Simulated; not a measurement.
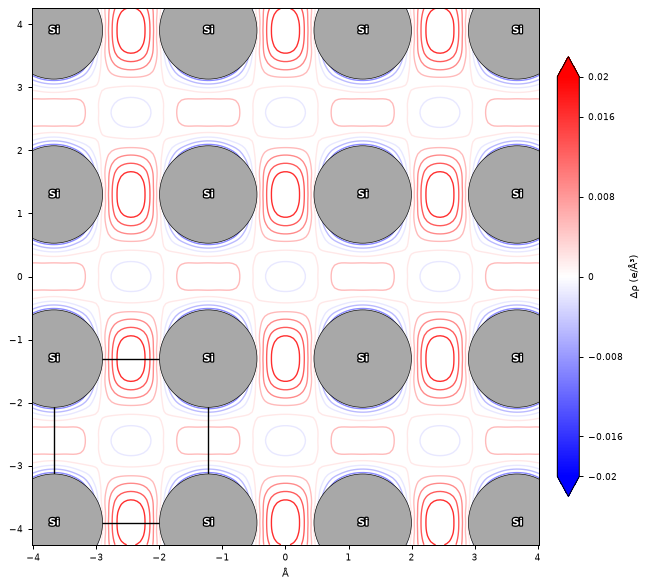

Si. Difference of the valence pseudo-densities of two functionals at the same geometry, on the (11̄0) plane of the calculation cell: one of LDA and r2SCAN less the other.

Space group P6/mmm; a cell that goes back to a database of computed crystals (as listed there, or changed since), not necessarily the ambient phase.

Both computed with an electronic-structure code (plane waves, PAW), on the same k-point mesh. Grey discs cover the atomic cores.

```
Si
1.0
     2.60295    0.00000    0.00000
    -1.30148    2.25422    0.00000
     0.00000    0.00000    2.44980
Si
1
Direct
  0.00000 0.00000 0.00000
```

### Which was subtracted from which, and what does the map show?

It is r2SCAN less LDA. Against LDA, r2SCAN gives a change of +0.020 e/Å³ at the midpoint of Si–Si.

Of two timed runs behind this, the shorter took 0.89 s of wall time and the longer 1.7 s, on 1 to 2 threads of Intel Xeon Platinum 8259CL (Skylake/Cascade Lake) or Intel Xeon at 2.3 GHz. The hosts were shared with other jobs. The program was a development build.
